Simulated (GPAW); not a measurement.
Input of the run:

```python
from ase import Atoms
from ase.dft.bandgap import bandgap
from ase.io import write
from ase.units import GPa
from gpaw import GPAW, PW, setup_paths

setup_paths.insert(0, '.')

atoms = Atoms(['W', 'O', 'O', 'O'],
              cell=[[3.80620475, 0.0, 0.0],
                    [0.0, 3.80620475, 0.0],
                    [0.0, 0.0, 3.80620475]],
              scaled_positions=[[0.0, 0.0, 0.0],
                                [0.5, 0.0, 0.0],
                                [0.0, 0.5, 0.0],
                                [0.0, 0.0, 0.5]],
              pbc=True)

calc = GPAW(mode=PW(800),
            xc='PBEsol',
            kpts={'size': (7, 7, 7), 'gamma': True},
            occupations={'name': 'fermi-dirac', 'width': 0.05},
            setups={'W': ':d,3.0'},
            nbands=30,
            convergence={'density': 1e-05, 'energy': 1e-05},
            maxiter=150,
            txt='gpaw.txt')
atoms.calc = calc
energy = atoms.get_potential_energy()
forces = atoms.get_forces()
stress = atoms.get_stress()
calc.write('gs.gpw')
write('result.traj', atoms)
print(f'Energy: {energy:.6f} eV')
print('Forces (eV/A):')
print(forces.round(4))
print('Stress (GPa):', (stress / GPa).round(3))
print('Fermi level:', round(calc.get_fermi_level(), 4), 'eV')
print(f'Gap: {bandgap(calc)[0]:.4f} eV, direct: {bandgap(calc, direct=True)[0]:.4f} eV')

path = atoms.cell.bandpath('GXMGRX,MR', npoints=60, eps=1e-4)
bs_calc = calc.fixed_density(kpts=path, symmetry='off', nbands=45,
                             convergence={'bands': 'CBM+6.0', 'eigenstates': 1e-6}, txt='bands.txt')
bs = bs_calc.band_structure()
bs.write('bs.json')
print(f'Gap on the path: {bandgap(bs_calc)[0]:.4f} eV')
```

System: WO₃, space group Pm-3m (No. 221), 4 atoms in the cell.

GPAW 26.7.0; PBEsol, W d U = 3 eV, PAW data sets generated in the run's folder for this functional, no spin polarisation, no spin-orbit coupling, 7×7×7 k mesh, 800 eV cutoff, Fermi-Dirac smearing of 0.05 eV.

What will the band structure and density of states look like? The path is Γ–X–M–Γ–R–X|M–R.

The material is gapped. The gap along this path is 0.83 eV and indirect, from the valence-band top at R to the conduction-band bottom at Γ; the smallest direct gap is 1.93 eV, at Γ. At X the lowest conduction band lies only 0.06 eV higher. At M the top valence band lies only 0.01 eV lower. Three bands meet at the valence-band top at R: it is triply degenerate (spin aside). The direct gaps are 1.93 eV at Γ, 2.00 eV at X and 4.33 eV at M. Within the window shown, the tallest peak of the filled states lies 1.3 eV under the valence-band top, at about 4.7 states per eV and cell.

Spin-orbit coupling is left out, which matters for W. The usual form of WO3 is monoclinic.

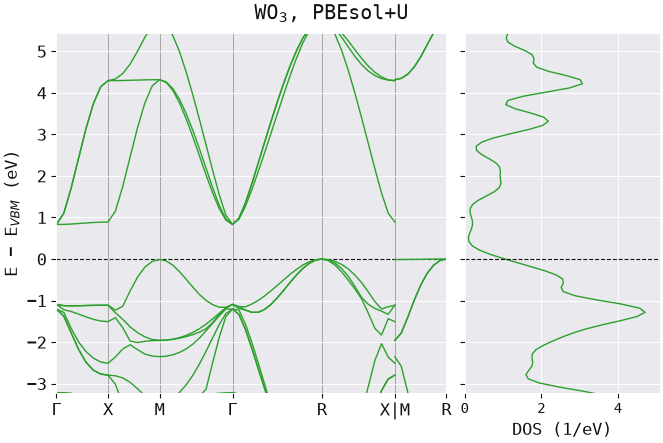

Band structure and density of states. Energies are counted from the top of the valence band. The DOS curve is built from the levels of the k mesh with Gaussians 0.55 eV wide, which also blur the band edges; ripples of that width can come from the mesh.

The PBEsol+U band structure behind this (4 atoms in its input) took 66 s of wall time on one thread of Arm Neoverse V2. The host was shared with other jobs.
